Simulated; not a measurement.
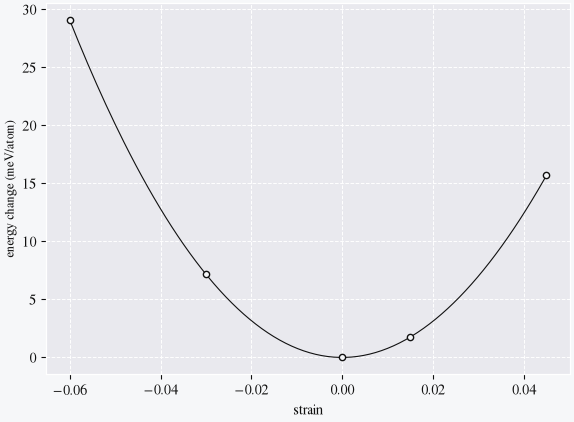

The plot gives the computed energy change against strain.

Method: homogeneous strain of a crystal along one Voigt pattern with engineering shear, fractional coordinates fixed, by plane-wave density functional theory with PAW datasets, free energies less that of the undisturbed cell, pressure positive in compression; scalar-relativistic. Level: r2SCAN, no spin polarisation.

> For which of these solids was it computed?
A. Ti, Fm-3m (No. 225), 16.7 Å³/atom, strain pattern [0, 0, 1, 0, 0, 0]
B. Ta₂N, P-31m (No. 162), 13.3 Å³/atom, strain pattern [0, 0, 0, 0, 1, 0]
C. CaF₂, P4/mmm (No. 123), 13.6 Å³/atom, strain pattern [1, 1, 0, 0, 0, 0]

B, Ta₂N: energy change from 0.00 meV/atom to 29.07 meV/atom. The others give: CaF₂, energy change from 0 meV/atom to 249 meV/atom; Ti, energy change from −7 meV/atom to 272 meV/atom.

For Ta₂N, limits of the calculation: no spin polarisation, a magnetic state may lie lower.

For Ti, limits of the calculation: reference crystal is not relaxed.

Timing: 25 of the runs behind this (r2SCAN single point) took 5.3 s to 3.9 min of wall time each (median 24 s), on 1 to 2 threads of Arm Neoverse V2 or Intel Xeon at 2.5 GHz (Skylake/Cascade Lake). The hosts were shared with other jobs. The program was a development build.
